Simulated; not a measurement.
**Pd: one change and its effect**

System: Pd (P6₃/mmc, 2 atoms in the cell).
Method of run A: DFT PBE, scalar-relativistic, plane waves, PAW, no spin polarisation.

The structure was made by swapping elements on the sites of another compound; it need not be a known phase. Text and figures count atoms from 1; the logs count them from 0 in places.

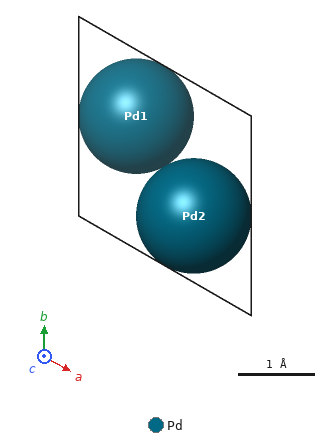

**Figure 1.** The input geometry (spheres-only view of the cell of the calculation, along the c axis; atoms are numbered from 1 in the order of the input).

## Input file, run A
```yaml
crystal:
  lattice:
    - [2.6493003167, 0.0, 0.0]
    - [-1.3246501583, 2.2943613765, 0.0]
    - [0.0, 0.0, 4.0677292162]
  atoms:
    - { symbol: Pd, position: [0.3333333333, 0.6666666667, 0.25] }
    - { symbol: Pd, position: [0.6666666667, 0.3333333333, 0.75] }
basis:
  ecutwfc: 420
kpoints:
  mp_grid: { grid: [9, 9, 4] }
hamiltonian:
  xc: pbe
scf:
  occupations: { method: gaussian, width: 0.1 }
output:
  forces: true
  stress: true
  eigenvalues: true
```

Launched with:
```bash
dft run input.yaml --threads 1 --pin off --max-ram 1331MiB --backend cpu --events-out ev --progress --plain --runs-dir out
```

Hardware: 1 thread of an x86-64 CPU, shared host.

## Output, shortened to warnings, some set-up lines, iterations and results (run A)
```
Basis set: ecut = 420 eV, 487 PW (Γ), exchange–correlation on 36×36×60 points (8 copies of the dense FFT grid, shifted against one another)
Symmetry: 24 space group operations
k-points: 36 of 324
Initial density: superposition of atomic densities (neutral atoms: chi_scale 0, normalization atom), corrected by the library's trained network
[...]
SCF iter   1: F=—  HF=-13944.570207 eV  |F-HF|=—  |Δ(HF+E_count)|=         —  Δρ=1.14e-2  dr2=8.28e-3  ethr=1.77e-3  ⟨swp⟩=5.3  Hψ=3477  notcnv=0
SCF iter   2: F=—  HF=-13944.569268 eV  |F-HF|=—  |Δ(HF+E_count)|=   9.39e-4  Δρ=5.79e-3  dr2=2.24e-3  ethr=2.30e-5  ⟨swp⟩=1.1  Hψ=1092  notcnv=0
SCF iter   3: F=—  HF=-13944.569169 eV  |F-HF|=—  |Δ(HF+E_count)|=   9.87e-5  Δρ=3.23e-4  dr2=1.23e-5  ethr=6.22e-6  ⟨swp⟩=2.5  Hψ=1140  notcnv=0
SCF iter   4: F=—  HF=-13944.569161 eV  |F-HF|=—  |Δ(HF+E_count)|=   8.07e-6  Δρ=9.45e-5  dr2=1.27e-6  ethr=3.41e-8  ⟨swp⟩=2.0  Hψ=1254  notcnv=0
SCF iter   5: F=-13944.569161 eV  HF=-13944.569161 eV  |F-HF|=1.81e-9  |Δ(HF+E_count)|=   3.59e-7  Δρ=1.26e-5  dr2=1.47e-8  ethr=3.54e-9  ⟨swp⟩=2.2  Hψ=1216  notcnv=0
SCF iter   6: F=-13944.569161 eV  HF=-13944.569161 eV  |F-HF|=1.13e-10  |Δ(HF+E_count)|=   4.17e-9  Δρ=3.28e-6  dr2=6.36e-10  ethr=4.09e-11  ⟨swp⟩=1.9  Hψ=2460  notcnv=0
SCF 1 converged in 6 iterations: F = -13944.569161 eV  dr2 = 6.36e-10
SCF converged after 6 iterations
Free energy (F): -13944.569161 eV
Harris-Foulkes:  -13944.569161 eV  (|F-HF|=1.13e-10)
Internal energy: -13944.544916 eV  (E = F + TS)
E sigma→0 (E₀):  -13944.557038 eV
Entropy (-TS):   -0.024245 eV (-12.123 meV/atom)
Fermi energy:    25.044578 eV
--- Per-component energies (eV) ---
  E_band       = -111.378025
  E_kinetic    = 1040.209441
  E_local      = -3006.561303  (includes V_loc(G=0)·N_el)
  E_nonlocal   = 434.720325
  E_hartree    = 1255.417557
  E_xc         = -342.297082
  E_vxc        = -430.052738  (∫ρ·V_xc dr)
  E_paw        = -7501.596921  (= ΣΔE_a)
  E_vpaw       = -660.529802  (= ΣTr[D̂ρ^β])
  E_aug_tail   = 0.000389  (compensation charges beyond the density's cutoff)
  E_ewald      = -5824.437320
  E_smearing   = -0.024245  (= −TS)
  E_closure    = -0.000000  (closes the sum)
  Σ components = -13944.569161   (vs F -13944.569161, Δ=0.00e0)
--- Forces (eV/Å), atoms counted from 1 ---
  atom   1  Pd    -0.00000000     0.00000000     0.00000000
  atom   2  Pd     0.00000000    -0.00000000     0.00000000
  max |Σ_I F_I| component: 4.63e-18 eV/Å
--- Stress (GPa, compression-positive) ---
       63.109524      -0.000000       0.000000
       -0.000000      63.109524       0.000000
        0.000000       0.000000      76.851720
  P = ⅓ Tr σ = 67.6903 GPa (676.903 kbar)
```

Run B used a changed input.

## The two runs side by side

| quantity | run A | run B |
| --- | --- | --- |
| outcome | converged | converged |
| free energy per atom (eV) | −6972.2846 | −6972.2771 |
| energy per atom, smearing taken to zero (eV) | −6972.2785 | −6972.2713 |
| gap on the mesh (eV) | 0.00 | 0.00 |
| pressure (GPa) | 67.69 | 67.85 |
| largest force (eV/Å) | 0.000 | 0.000 |
| SCF iterations | 6 | 6 |
| irreducible k-points | 36 | 222 |
| plane waves at Γ | 487 | 487 |
| wall time (shared host) | 2.8 s | 12 s |

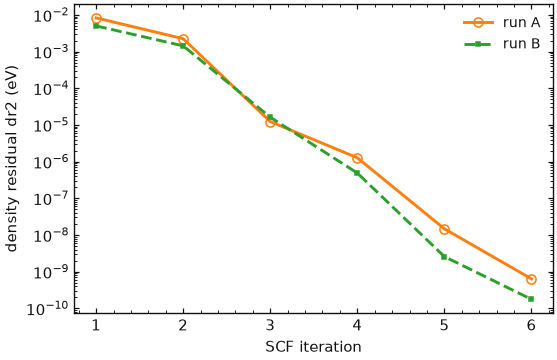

**Figure 2.** Convergence of the two runs: density residual dr2 against the SCF iteration. Run A takes 6 iterations in all, and run B takes 6.

What was changed in the input?

The change (lines with − go, lines with + come):
```diff
-  mp_grid: { grid: [9, 9, 4] }
+  mp_grid: { grid: [18, 18, 10] }
```

The free energy of run B is 7.5 meV per atom higher, which measures how much it depends on this numerical setting. The pressure goes from 67.69 to 67.85 GPa. The number of SCF iterations is the same. The irreducible k-points go from 36 to 222.

## Output, shortened to warnings, some set-up lines, iterations and results (run B)
```
Basis set: ecut = 420 eV, 487 PW (Γ), exchange–correlation on 36×36×60 points (8 copies of the dense FFT grid, shifted against one another)
Symmetry: 24 space group operations
k-points: 222 of 3240
Initial density: superposition of atomic densities (neutral atoms: chi_scale 0, normalization atom), corrected by the library's trained network
[...]
SCF iter   1: F=—  HF=-13944.554214 eV  |F-HF|=—  |Δ(HF+E_count)|=         —  Δρ=7.23e-3  dr2=5.00e-3  ethr=1.77e-3  ⟨swp⟩=5.3  Hψ=21618  notcnv=0
SCF iter   2: F=—  HF=-13944.554001 eV  |F-HF|=—  |Δ(HF+E_count)|=   2.13e-4  Δρ=3.88e-3  dr2=1.43e-3  ethr=1.39e-5  ⟨swp⟩=1.1  Hψ=6752  notcnv=0
SCF iter   3: F=—  HF=-13944.554156 eV  |F-HF|=—  |Δ(HF+E_count)|=   1.55e-4  Δρ=3.10e-4  dr2=1.62e-5  ethr=3.98e-6  ⟨swp⟩=2.3  Hψ=6716  notcnv=0
SCF iter   4: F=—  HF=-13944.554146 eV  |F-HF|=—  |Δ(HF+E_count)|=   1.02e-5  Δρ=6.64e-5  dr2=4.88e-7  ethr=4.49e-8  ⟨swp⟩=2.0  Hψ=7107  notcnv=0
SCF iter   5: F=-13944.554146 eV  HF=-13944.554146 eV  |F-HF|=5.04e-10  |Δ(HF+E_count)|=   4.54e-8  Δρ=6.38e-6  dr2=2.57e-9  ethr=1.35e-9  ⟨swp⟩=2.2  Hψ=7579  notcnv=0
SCF iter   6: F=-13944.554146 eV  HF=-13944.554146 eV  |F-HF|=4.73e-11  |Δ(HF+E_count)|=   1.56e-9  Δρ=1.58e-6  dr2=1.76e-10  ethr=7.15e-12  ⟨swp⟩=1.5  Hψ=15480  notcnv=0
SCF 1 converged in 6 iterations: F = -13944.554146 eV  dr2 = 1.76e-10
SCF converged after 6 iterations
Free energy (F): -13944.554146 eV
Harris-Foulkes:  -13944.554146 eV  (|F-HF|=4.73e-11)
Internal energy: -13944.531186 eV  (E = F + TS)
E sigma→0 (E₀):  -13944.542666 eV
Entropy (-TS):   -0.022961 eV (-11.480 meV/atom)
Fermi energy:    25.046251 eV
--- Per-component energies (eV) ---
  E_band       = -111.312999
  E_kinetic    = 1040.246253
  E_local      = -3006.648169  (includes V_loc(G=0)·N_el)
  E_nonlocal   = 434.737265
  E_hartree    = 1255.478185
  E_xc         = -342.299433
  E_vxc        = -430.055645  (∫ρ·V_xc dr)
  E_paw        = -7501.608355  (= ΣΔE_a)
  E_vpaw       = -660.549797  (= ΣTr[D̂ρ^β])
  E_aug_tail   = 0.000388  (compensation charges beyond the density's cutoff)
  E_ewald      = -5824.437320
  E_smearing   = -0.022961  (= −TS)
  E_closure    = -0.000000  (closes the sum)
  Σ components = -13944.554146   (vs F -13944.554146, Δ=0.00e0)
--- Forces (eV/Å), atoms counted from 1 ---
  atom   1  Pd    -0.00000000     0.00000000     0.00000000
  atom   2  Pd     0.00000000    -0.00000000     0.00000000
  max |Σ_I F_I| component: 4.63e-18 eV/Å
--- Stress (GPa, compression-positive) ---
       61.212141      -0.000000       0.000000
       -0.000000      61.212141       0.000000
        0.000000       0.000000      81.126670
  P = ⅓ Tr σ = 67.8503 GPa (678.503 kbar)
```

For both runs: The cell is under a pressure of 68 GPa at this level, so it is not at its volume of zero pressure.
